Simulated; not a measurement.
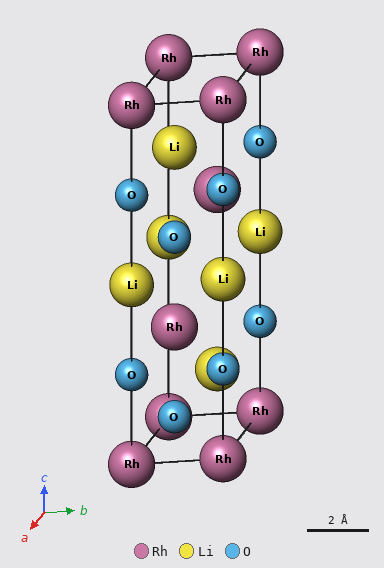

Drawn in the spheres-only manner and seen from a general direction. The conventional unit cell is outlined; an atom on or near a face, edge or corner is repeated at each equivalent position.

Cell constants: a = 3.020 Å, b = 3.020 Å, c = 14.300 Å, α = 90.00°, β = 90.00°, γ = 120.00°.

The composition is LiRhO2.

To which lattice type does it belong?

Rhombohedral (trigonal R) lattice; the crystal system is trigonal.

What is the Hermann-Mauguin symbol of the space group?

R-3m (No. 166), with Rh on 3a, Li on 3b and O on 6c.

Which known structure type is this?

Α-NaFeO₂ type.

The cell started as a structure as deposited in the Crystallography Open Database. Earlier steps of the study may have refined or changed the cell and positions. A calculation with the program used it as input.

At this level of theory the cell isn't at rest (stretched, at -9 GPa and force components up to 1.5 eV/Å), so its distances can differ from those at equilibrium, the more so the softer the solid.

Timing: the run behind this (8 atoms in its input) needed 11 s of wall time on 2 threads (processor not recorded). The program was a development build.
